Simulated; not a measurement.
Zn2SeS. A set of calculations on one system.

Space group P-4m2; the calculation finds a residual pressure of about 2 GPa at this fixed cell. The cell comes from a database of computed structures, not from a measurement.

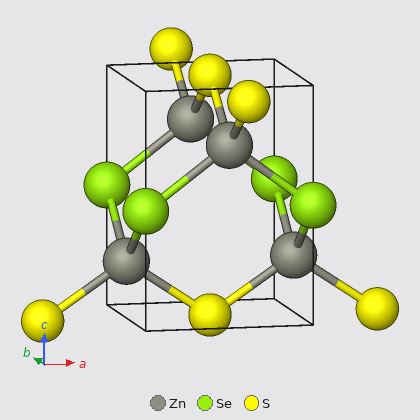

The conventional cell.

Input

```
crystal:
  lattice:
    - [3.90928706, 0.0, 0.0]
    - [0.0, 3.90928706, 0.0]
    - [0.0, 0.0, 5.52211514]
  atoms:
    - { symbol: Zn, position: [0.5, 0.0, 0.76306363] }
    - { symbol: Zn, position: [0.0, 0.5, 0.23693637] }
    - { symbol: Se, position: [0.0, 0.0, 0.5] }
    - { symbol: S, position: [0.5, 0.5, 0.0] }
basis:
  ecutwfc: 420
  fft_grid_basis: typed
kpoints:
  mp_grid: { grid: [8, 8, 6] }
hamiltonian:
  xc: pbe
  pseudopotentials: { kind: paw }
scf:
  occupations: { method: gaussian, width: 0.05 }
output:
  forces: true
  stress: true
  eigenvalues: true
  bader: true
  write_density: true
  volumetric_format: npy
  elf: true
```

Launched as:

```sh
dft run input.yaml --threads 1 --pin off --max-ram 2560MiB --backend cpu --events-out ev --progress --plain --runs-dir out
```

The picture shows the conventional cell (a = 3.91 Å, b = 3.91 Å, c = 5.52 Å, α = 90.00°, β = 90.00°, γ = 90.00°).

Method: DFT PBE, scalar-relativistic, plane waves, PAW.

Core electrons are frozen (PAW), so the maps are meaningful between the atoms, not at the nuclei.

Part 1: Bonding charge

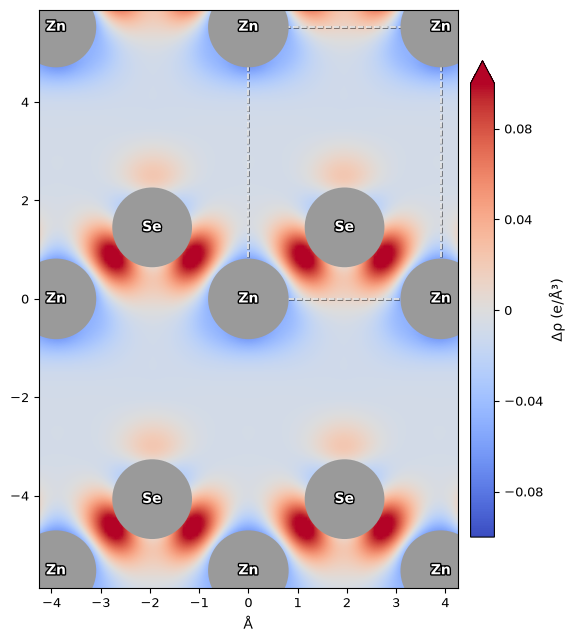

Density of the crystal less the sum of free-atom densities: a map on the (100) plane of the conventional cell, with grey discs over the atomic cores. Cores are masked to 0.8 Å (Zn), 0.8 Å (Se) and 0.7 Å (S).

What does the deformation density say about the bonding?

S–Zn (2.35 Å): Δρ is +0.09 e/Å³ at the midpoint (this contact isn't in the plane drawn).
- Se–Zn (2.44 Å): Δρ is +0.09 e/Å³ at the midpoint, with a peak of 0.12 e/Å³ 1.0 Å from Se: a build-up of bond charge.
- Over the whole cell, outside the masked cores, the largest gain, 0.14 e/Å³, lies 0.9 Å from a sulfur nucleus and 1.5 Å from a zinc one, and the largest loss lies at the edge of the masked core of Zn.
- The rearranged charge, half the integral of |Δρ|, is about 0.20 e an atom.
- Bader charges: Zn +0.81, Se −0.75 and S −0.88 e.

Part 2: States by energy

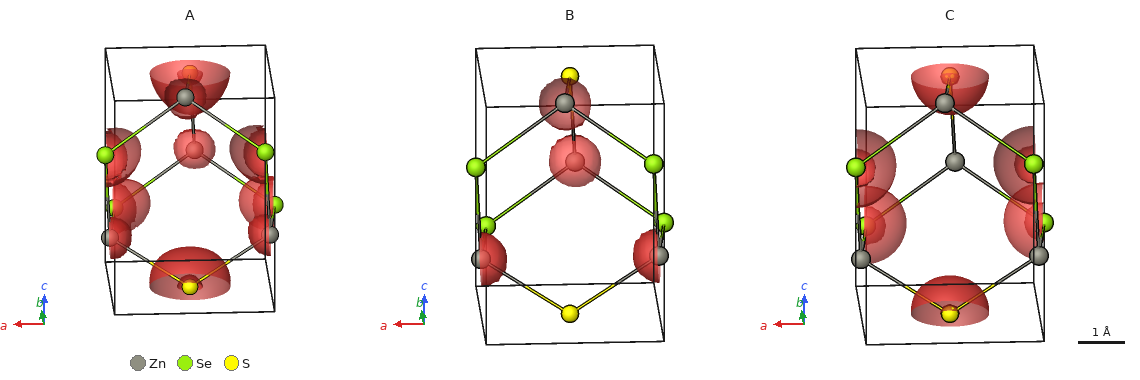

Zn2SeS: densities of the states in three energy windows, as isosurfaces (each at a level of its own) in the conventional cell.

The windows, about the valence-band maximum, are −13.3 to −12.0 eV, −6.6 to −4.4 eV and −4.4 to −2.2 eV. Which panel shows which?

Panel A: −4.4 to −2.2 eV, the middle third of the upper valence band, mainly S 3p (45 %), Se 4p (35 %) and Zn 3d (10 %).
Panel B: −6.6 to −4.4 eV, the lower third of the upper valence band, mainly Zn 3d (85 %).
Panel C: −13.3 to −12.0 eV, a separate group of bands (semicore or deep states), mainly Se 4s (45 %), S 3s (45 %) and Zn 4s (10 %).
The characters are Löwdin shares on a minimal set of atomic orbitals.

Part 3: Change of volume

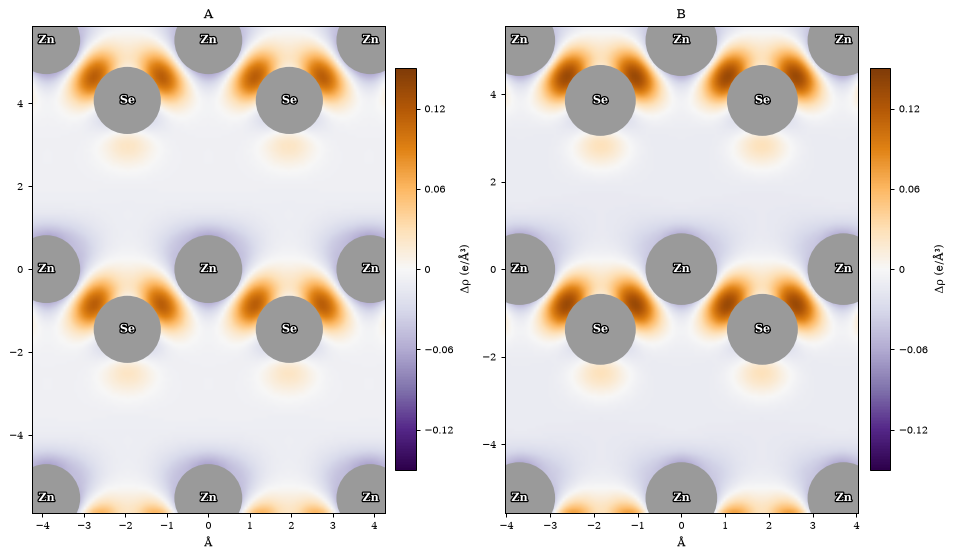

Zn2SeS: deformation density on the (010) plane of the conventional cell at two volumes, with the same fractional coordinates and one colour scale. Grey discs cover the cores.

How do the two volumes compare, and how does the bonding charge respond?

A is the larger cell: B has 85 % of the volume of A.
From A to B, Se–Zn goes from 2.44 to 2.31 Å, and Δρ at its midpoint from +0.09 to +0.11 e/Å³.
The pressure is 2 GPa in A and 19 GPa in B.
Bader charges in A: Zn +0.81, Se −0.75 and S −0.88 e; in B: Zn +0.80, Se −0.72 and S −0.87 e.
The rearranged charge is 0.20 e an atom in A and 0.20 e in B.

Part 4: Taking out a sublattice

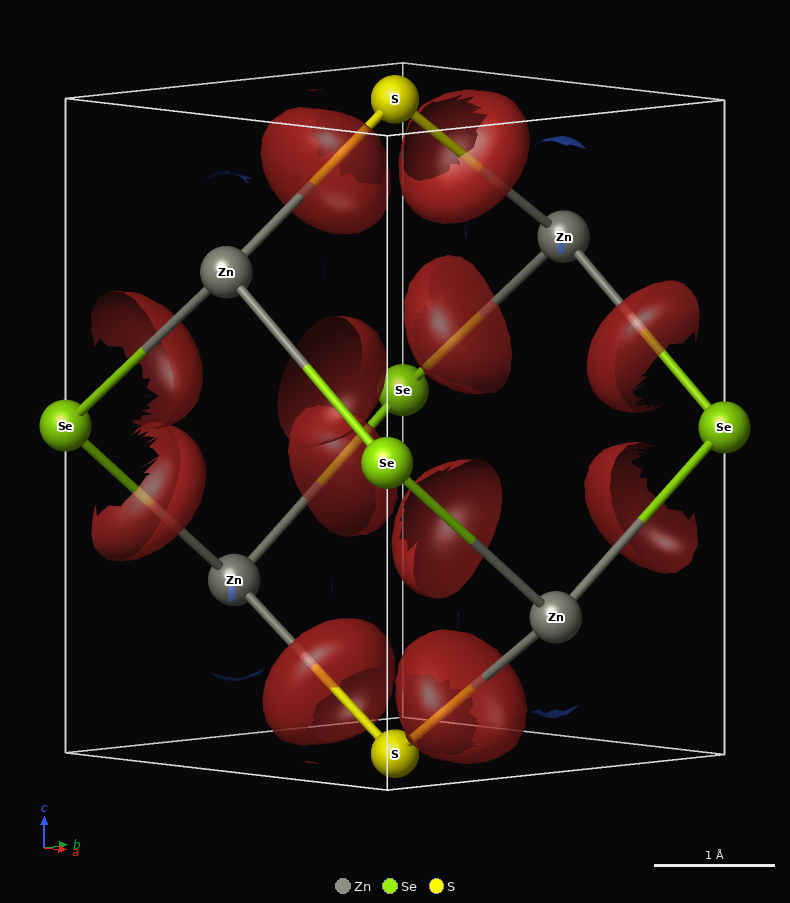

Density of the crystal less the densities of its Zn sublattice and of the rest (Se and S), each computed alone with the atoms in place (the rest with spin, the Zn sublattice without): red surfaces at +0.05 and blue ones at −0.05 e/Å³, in the conventional cell seen at an oblique angle (the regions close to the nuclei are left out). Cores are masked to 0.8 Å (Zn), 0.8 Å (Se) and 0.7 Å (S).

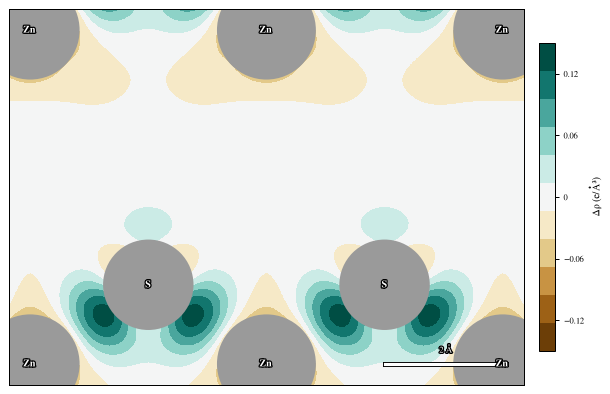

Also shown: a map on the (100) plane of the conventional cell, with grey discs over the atomic cores.

What does the difference density show?

Over the whole cell, outside the masked cores, the largest gain, 0.14 e/Å³, lies 0.9 Å from a sulfur nucleus and 1.5 Å from a zinc one, and the largest loss lies at the edge of the masked core of Zn.
- About 0.4 e is rearranged for each Zn atom.
- By Bader's partition Zn carries +0.81 e, so it gives electrons to the rest.

What is E(crystal) − E(Zn sublattice) − E(rest) for each Zn atom?

E(crystal) − E(Zn sublattice) − E(rest) is −4.5 eV for each Zn atom (negative: bound). The references are the frozen sublattices, not the elements, so this isn't a formation energy. A moment in a sublattice run without spin would make it less negative.

Part 5: Putting it together

Charge passes from Zn (Pauling electronegativity 1.65, the largest loss an atom) to S (2.58, the largest gain), the direction that the scale predicts; the Bader charges fall short of whole formal charges, as they usually do. The two pressures give a mean stiffness −ΔP/Δln V of about 103 GPa over this range, with the atoms held at their fractional positions.

Cost: 5 timed runs behind this (inputs of 2 to 4 atoms) needed 21 s to 1.7 min of wall time each (median 40 s), on one thread of Arm Neoverse N1. The hosts were shared, so the times are rough. The program was a development build.
